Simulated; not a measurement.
**Band-structure calculation, with input and output: BaBiClO2 (part 2 of 2)**

The same run, continued: BaBiClO2 (I4mm, 5 atoms in the cell); DFT, PBE0, plane waves, PAW, no spin polarisation; cutoff 420 eV, 6×6×6 k-mesh, fixed occupations. The structure derives from a Materials Project entry. The geometry comes from this level: r2scan-rvv10.

Geometry of the input (Å; fractional positions):
```
-2.0041  2.0041  6.5667
2.0041  -2.0041  6.5667
2.0041  2.0041  -6.5667
Ba 0.8647  0.8647  -0.0000
Bi 0.1669  0.1669  0.0000
Cl 0.4888  0.4888  0.0000
O  0.7398  0.2398  0.5000
O  0.2398  0.7398  0.5000
```

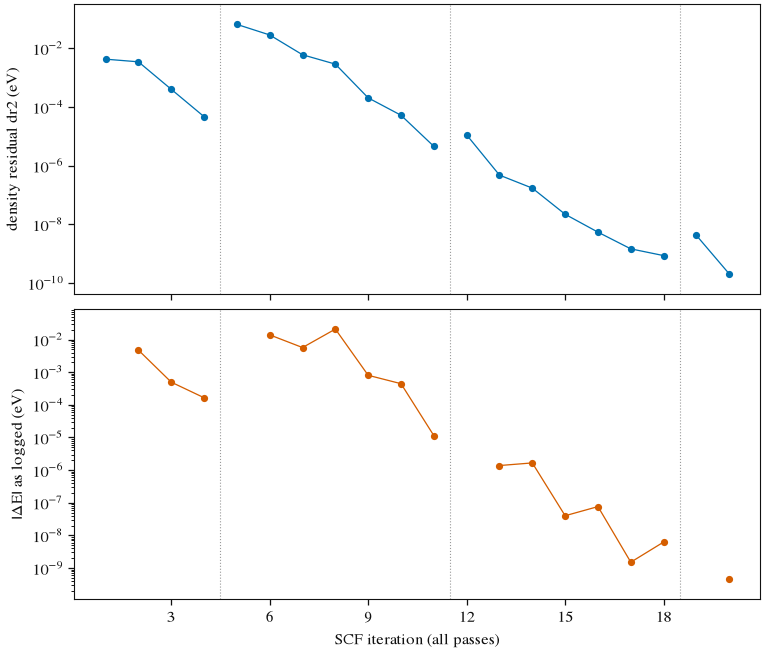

Convergence of the self-consistent field: density residual dr2 and size of the energy change against the SCF iteration. The run starts with a semilocal functional; after that each stretch between dotted lines is one SCF of the hybrid functional between two exact rebuilds of the exchange operator by the outer loop. Early passes are stopped at a loose threshold. The passes take 4, 7, 7 and 2 iterations.

```
hybrid outer 3: dexx = +4.705e-10 eV, tail = 4.51e-10 eV, Δε = 3.60e-5 eV (about 7.76e-6 eV left of the loop's levels), ΔF = 8.99e-5 eV/Å (tail 2.20e-4)
NSCF: frozen V_eff on 10 k-points
hybrid SCF converged: 3 outer / 16 inner (+4 warm-up), last move |dexx| = 4.70e-10 eV, tail = 4.51e-10 eV
Stability not checked: this state was not tested for a lower state beside it, because the functional holds exact exchange (a hybrid, or Hartree-Fock), whose exchange loop this test does not read (fock_operator; see scf.lower_state_search)
Free energy (F): -20570.129437 eV
Frozen-core exchange: fock
Harris-Foulkes:  -20570.129437 eV  (|F-HF|=4.37e-11)
Internal energy: -20570.129437 eV  (E = F + TS)
E sigma→0 (E₀):  -20570.129437 eV
Fermi energy:    6.016864 eV
--- Per-component energies (eV) ---
  E_band       = -243.223672
  E_kinetic    = 984.821467
  E_local      = -3204.689208  (includes V_loc(G=0)·N_el)
  E_nonlocal   = 745.842223
  E_hartree    = 1155.283954
  E_xc         = -444.452763
  E_vxc        = -457.897063  (∫ρ·V_xc dr)
  E_exx        = -126.424100  (= α·E_x^exact, valence–valence)
  E_paw        = -16877.480842  (= ΣΔE_a)
  E_vpaw       = -369.025413  (= ΣTr[D̂ρ^β])
  E_aug_tail   = 0.004438  (compensation charges beyond the density's cutoff)
  E_ewald      = -2802.916089
  E_core_change = -0.118517  (= ΣΔE_core)
  E_smearing   = -0.000000  (= −TS)
  E_closure    = 0.000001  (closes the sum)
  Σ components = -20570.129437   (vs F -20570.129437, Δ=0.00e0)
--- Forces (eV/Å), atoms counted from 1 ---
  atom   1  Ba    -0.00000000    -0.00000000    -0.17787998
  atom   2  Bi     0.00000000    -0.00000000     0.33289597
  atom   3  Cl    -0.00000000     0.00000000    -0.03433211
  atom   4  O     -0.00000000     0.00000000    -0.06034040
  atom   5  O     -0.00000000     0.00000000    -0.06034040
  max |Σ_I F_I| component: 3.09e-6 eV/Å
--- Stress (GPa, compression-positive) ---
        0.248546      -0.000000       0.000000
       -0.000000       0.248546      -0.000000
        0.000000      -0.000000       0.760331
  P = ⅓ Tr σ = 0.4191 GPa (4.191 kbar)
--- Band table (eV; the first three rows and the last of 30) ---
  k-point 0: bands = ["-20.6731", "-17.4321", "-17.2445", "-17.2114", "-17.2114", "-17.0628", "-13.0688", "-10.9078", "-9.3499", "-4.7243", "-4.7243", "-4.5675", "-1.6514", "2.0104", "2.0104", "3.4073", "4.0217", "4.0217", "4.3624", "5.1959", "5.3171", "5.3171", "9.8750", "12.9990", "13.8054", "14.6207", "14.6207"]
  k-point 1: bands = ["-20.6266", "-17.3921", "-17.2612", "-17.2097", "-17.2059", "-17.0701", "-12.8319", "-11.1864", "-9.3152", "-4.7953", "-4.7695", "-4.6972", "-2.2626", "1.7972", "2.4512", "3.5944", "3.7274", "3.8455", "4.4693", "4.7688", "5.4095", "5.7337", "10.6367", "13.3503", "13.4395", "14.3202", "14.5705"]
  k-point 2: bands = ["-20.5342", "-17.3319", "-17.2983", "-17.1925", "-17.1791", "-17.0849", "-12.2768", "-11.6964", "-9.1911", "-5.0691", "-4.9370", "-4.8032", "-3.7618", "2.0203", "3.1692", "3.6161", "3.6641", "3.9208", "4.1106", "4.9189", "5.1934", "5.6510", "12.0331", "12.8750", "13.0542", "14.9092", "15.1690"]
  k-point 29: bands = ["-20.6724", "-17.4321", "-17.2435", "-17.2114", "-17.2114", "-17.0628", "-13.0885", "-10.9078", "-9.3252", "-4.7290", "-4.7290", "-4.4917", "-1.7550", "2.0884", "2.0884", "3.3104", "3.9423", "3.9423", "4.3781", "5.3035", "5.3035", "5.3389", "9.7020", "12.7166", "13.5437", "14.3960", "14.3960"]
```

File rho_z.tsv:
```
# z_ang	rho[e/angstrom^3]
# format = dft-planar-average/11
# lattice	-2.004149384	2.004149384	6.566718349
# lattice	2.004149384	-2.004149384	6.566718349
# lattice	2.004149384	2.004149384	-6.566718349
# sites	5
# site	56	0.000000000	0.000000000	11.356069707
# site	83	0.000000000	0.000000000	2.191623931
# site	17	0.000000000	0.000000000	6.419486417
# site	8	0.000000000	2.004149384	3.149840105
# site	8	2.004149384	0.000000000	3.149840105
0.000000	5.746238e-1
0.264899	5.681144e-1
0.529798	5.485767e-1
0.794697	5.157189e-1
1.059596	4.701663e-1
1.324495	4.160769e-1
1.589394	3.619213e-1
1.854293	3.191688e-1
2.119192	2.986768e-1
2.384091	3.049375e-1
2.648990	3.331492e-1
2.913889	3.717232e-1
3.178788	4.069783e-1
3.443687	4.276028e-1
3.708586	4.276028e-1
3.973485	4.069783e-1
4.238384	3.717232e-1
4.503283	3.331492e-1
4.768182	3.049375e-1
5.033082	2.986768e-1
5.297981	3.191688e-1
5.562880	3.619213e-1
5.827779	4.160769e-1
6.092678	4.701663e-1
6.357577	5.157189e-1
6.622476	5.485767e-1
6.887375	5.681144e-1
```

File v_z.tsv:
```
# z_ang	v_es[eV]	v_tot[eV]
# format = dft-planar-average/11
# xc	pbe0
# density_cutoff_ev	1680
# datasets	Ba=:simpson_from_first_knot:soft:fock:shift=0	Bi=:simpson_from_first_knot:soft:fock:shift=0	Cl=:simpson_from_first_knot:soft:fock:shift=0	O=:simpson_from_first_knot:soft:fock:shift=0
# lattice	-2.004149384	2.004149384	6.566718349
# lattice	2.004149384	-2.004149384	6.566718349
# lattice	2.004149384	2.004149384	-6.566718349
# sites	5
# site	56	0.000000000	0.000000000	11.356069707
# site	83	0.000000000	0.000000000	2.191623931
# site	17	0.000000000	0.000000000	6.419486417
# site	8	0.000000000	2.004149384	3.149840105
# site	8	2.004149384	0.000000000	3.149840105
0.000000	-1.768166e0	-1.022319e1
0.264899	-1.558644e0	-9.947576e0
0.529798	-9.341541e-1	-9.201238e0
0.794697	7.046872e-2	-8.083152e0
1.059596	1.399273e0	-6.605977e0
1.324495	2.941410e0	-4.878157e0
1.589394	4.562595e0	-3.067663e0
1.854293	5.955427e0	-1.485622e0
2.119192	6.830324e0	-4.398451e-1
2.384091	7.279524e0	1.551095e-1
2.648990	7.486718e0	5.009172e-1
2.913889	7.522181e0	6.495208e-1
3.178788	7.456973e0	6.527962e-1
3.443687	7.394556e0	6.250692e-1
3.708586	7.394556e0	6.250692e-1
3.973485	7.456973e0	6.527962e-1
4.238384	7.522181e0	6.495208e-1
4.503283	7.486718e0	5.009172e-1
4.768182	7.279524e0	1.551095e-1
5.033082	6.830324e0	-4.398451e-1
5.297981	5.955427e0	-1.485622e0
5.562880	4.562595e0	-3.067663e0
5.827779	2.941410e0	-4.878157e0
6.092678	1.399273e0	-6.605977e0
6.357577	7.046872e-2	-8.083152e0
6.622476	-9.341541e-1	-9.201238e0
6.887375	-1.558644e0	-9.947576e0
```

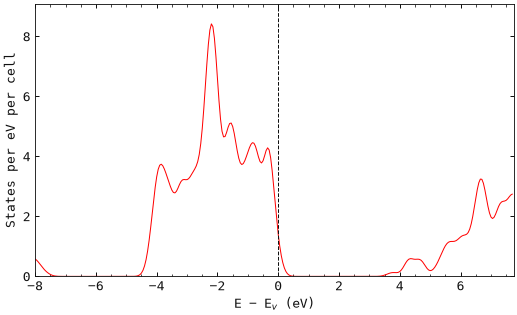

Density of states (the curve is built from the levels of the k mesh with Gaussians 0.4 eV wide, which also blur the band edges), with energies from the valence-band top. There is a gap of 3.69 eV on the k-point mesh. Small ripples come from the finite k-point mesh.

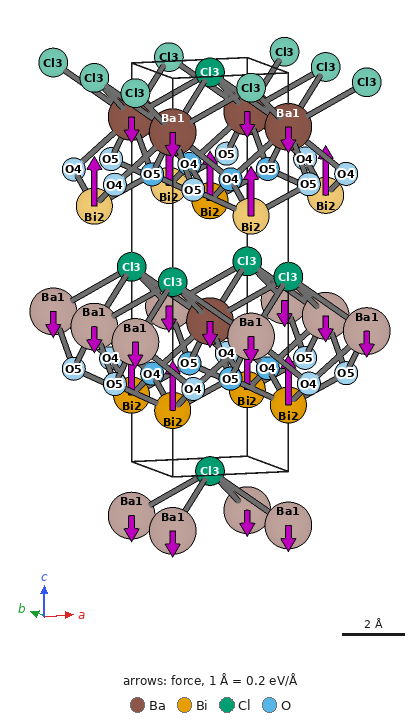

Forces on the atoms as pink arrows (ball-and-stick view of the cell 2 times as large as that of the calculation, set on its symmetry axes, seen slightly off an axis; neighbours outside the cell are drawn fainter; atoms are numbered from 1 in the order of the input). The largest act on Bi2 (0.33 eV/Å); Ba1 (0.18 eV/Å). The geometry is not a stationary point of this energy.

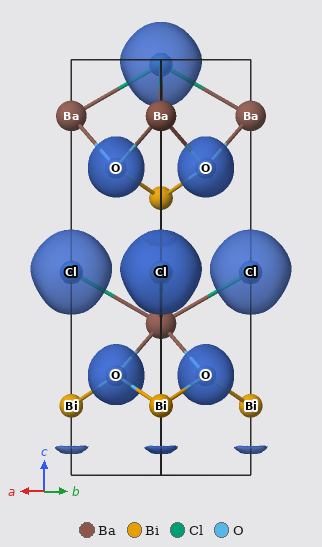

Isosurface of the electron localisation function at 0.65 (blue), seen along [110]. Only the valence region is drawn (cores and ρ < 0.01 e/Å³ removed). Sticks mark near contacts. The outline is the cell set on symmetry axes. Along the contacts the grid gives the following. Bi–O (2.22 Å): the ELF peaks at about 0.80 in the valence shell of O, 0.6 Å from its nucleus, and drops to about 0.20 between the two atoms. The plotted fields are those of the smooth pseudo-waves, so they aren't physical inside the PAW spheres.

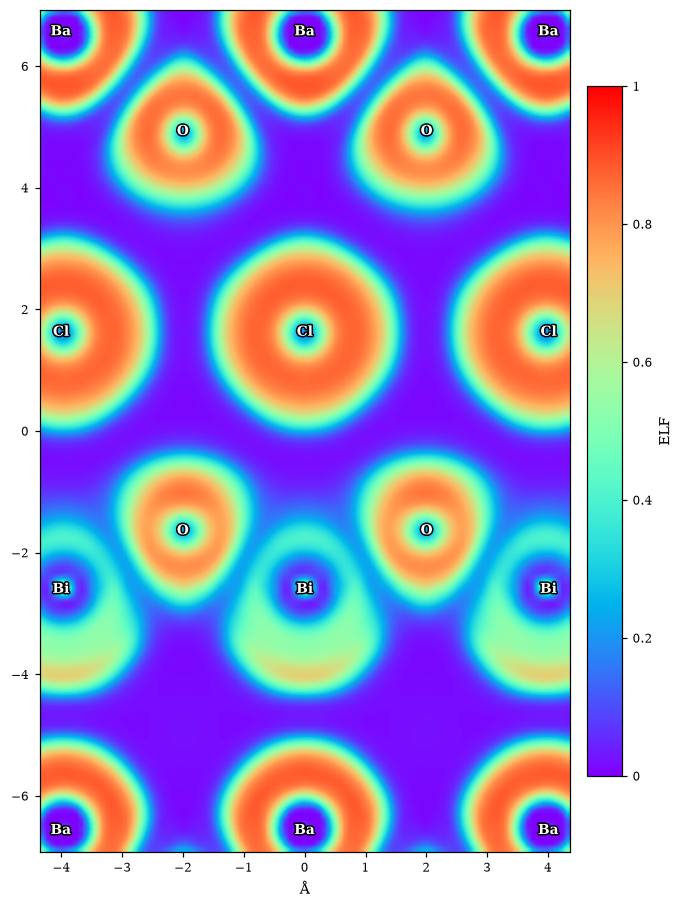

ELF on the (100) plane of the conventional cell. Atoms in the plane: Ba, Bi, Cl and O. Bi–O (2.22 Å): the ELF peaks at about 0.80 in the valence shell of O, 0.6 Å from its nucleus, and drops to about 0.20 between the two atoms. The strong features right at Ba and Bi lie inside the PAW spheres (semicore, d or f shells) and say nothing about bonding.

Timing: the PBE0 single point behind this (5 atoms in its input) took 5.2 min (wall time) on 4 threads of Arm Neoverse V1, with a peak memory of 3.8 GiB. Command: `dft run input.yaml --threads 4 --pin off --max-ram 5529MiB --backend cpu --events-out ev --progress --plain --runs-dir out`. The host was shared, and the program was a development build.
